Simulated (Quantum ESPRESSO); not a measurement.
# MoS₂: 7 runs along one coordinate

System: MoS₂ (P-3m1, 3 atoms in the cell).
Method: Kohn-Sham DFT of a periodic cell, r2SCAN, SG15 PBE 1.2, no spin polarisation (Quantum ESPRESSO 7.5).

The 7 runs differ only in the geometry, by an even scaling of the cell at fixed fractional positions. The structure derives from a Materials Project entry.

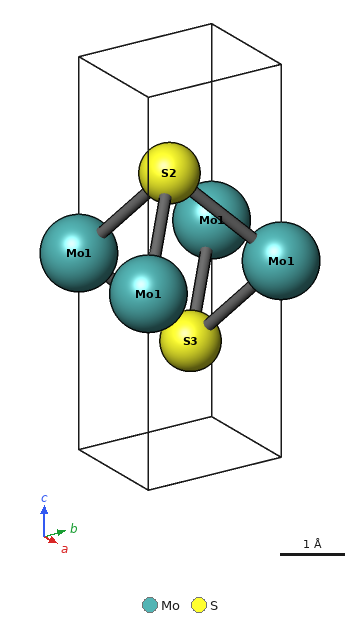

Figure 1. The structure of run 4 (ball-and-stick view of the cell of the calculation, seen slightly off an axis; atoms are numbered from 1 in the order of the input). An atom can appear more than once, as a periodic image.

## Input of run 4
```
&CONTROL
  calculation = 'scf'
  prefix = 'pwscf'
  outdir = './tmp'
  pseudo_dir = './pseudo'
  tstress = .true.
  disk_io = 'nowf'
/
&SYSTEM
  ibrav = 0
  nat = 3
  ntyp = 2
  ecutwfc = 70
  nbnd = 20
  input_dft = 'r2scan'
  occupations = 'smearing'
  smearing = 'fd'
  degauss = 0.00367493
  nosym = .true.
  nr1 = 36
  nr2 = 36
  nr3 = 72
/
&ELECTRONS
  conv_thr = 1d-08
  electron_maxstep = 120
  mixing_beta = 0.5
/
ATOMIC_SPECIES
Mo    95.9500 Mo_ONCV_PBE-1.2.upf
S     32.0600 S_ONCV_PBE-1.2.upf
CELL_PARAMETERS angstrom
   3.2274645616    0.0000000000    0.0000000000
  -1.6137322808    2.7950663001    0.0000000000
   0.0000000000    0.0000000000    6.3124734200
ATOMIC_POSITIONS crystal
Mo     0.0000000000    0.0000000000    0.5000000000
S      0.6666666667    0.3333333333    0.7446806800
S      0.3333333333    0.6666666667    0.2553193200
K_POINTS automatic
7 7 3 0 0 0
```

Command:
```bash
OMP_NUM_THREADS=1 mpirun -n 2 pw.x -nk 2 -in pw.in > pw.out
```

Run 5 differs from it as follows:
```diff
-   3.2274645616    0.0000000000    0.0000000000
-  -1.6137322808    2.7950663001    0.0000000000
-   0.0000000000    0.0000000000    6.3124734200
+   3.2488391220    0.0000000000    0.0000000000
+  -1.6244195610    2.8135772124    0.0000000000
+   0.0000000000    0.0000000000    6.3542790981
```

## Results, with one run withheld

| run | volume per atom (Å³) | free energy per atom, from the lowest run given (meV) | pressure (GPa) |
| --- | --- | --- | --- |
| 1 | 17.843 | 34.01 | 9.86 |
| 2 | 18.222 | 14.84 | 6.25 |
| 3 | 18.602 | 3.77 | 3.01 |
| 4 | 18.982 | 0.00 | 0.10 |
| 5 | 19.361 | ? | ? |
| 6 | 19.741 | 11.45 | −4.88 |
| 7 | 20.120 | 25.42 | −6.99 |

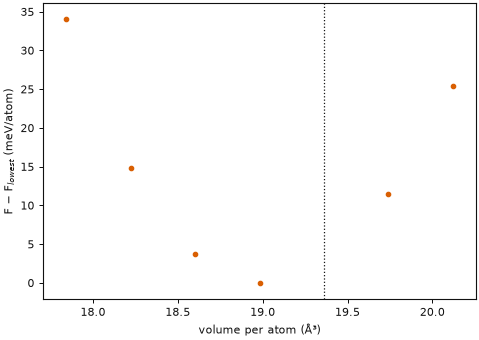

Figure 2. Free energy per atom of the runs given; the dotted line marks run 5.

Fit the runs given and predict run 5.

A cubic polynomial in V^(−2/3) (the Birch–Murnaghan form), fitted to the 6 runs given, misses them by at most 0.01 meV per atom. With x = V^(−2/3) − 0.14099 Å⁻², it reads F = 0.28032 + 1054.4 x + 9.3252e+05 x² + 1.0702e+06 x³ (meV per atom). At run 5 it gives 2.77 meV per atom, and the run itself gives 2.78. The slope of the fit gives a pressure −dF/dV of −2.46 GPa there, and the run prints −2.52 GPa. The two needn't agree exactly: the fit is approximate, and the printed stress carries an error of its own. The fit has its minimum at 19.004 Å³ per atom, where V d²F/dV² gives 138 GPa. Cell shape and fractional positions are held, so this is the stiffness under even scaling; the relaxed bulk modulus wasn't computed and can be far lower in a crystal of layers, chains or molecules like this one.

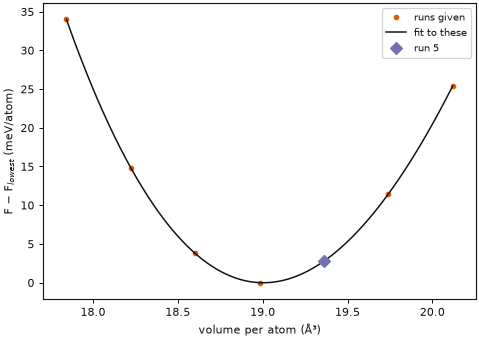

Figure 3. The fit and the withheld run.

## Some lines of the output (run 5)
```
[...]
     total energy              =    -177.98572698 Ry
     total energy              =    -177.97907464 Ry
     total energy              =    -178.22104734 Ry
     total energy              =    -178.22555966 Ry
     total energy              =    -178.22581570 Ry
     total energy              =    -178.22587476 Ry
     total energy              =    -178.22587748 Ry
     total energy              =    -178.22587820 Ry
     total energy              =    -178.22587823 Ry
     the Fermi energy is     9.9157 ev
!    total energy              =    -178.22587823 Ry
     The total energy is F=E-TS. E is the sum of the following terms:
     Computing stress (Cartesian axis) and pressure
          total   stress  (Ry/bohr**3)                   (kbar)     P=      -25.21
```

Notes: Further notes kept with the run: potentials made for another functional. Points of doubt noted for this run: coarse mesh; potentials made for another functional.

Timing: 7 timed runs behind this (r2SCAN single point; inputs of 3 atoms) needed 3.1 to 3.6 min of wall time each (median 3.3 min), on 2 MPI ranks of Arm Neoverse V1. The hosts were shared, so the times are rough.
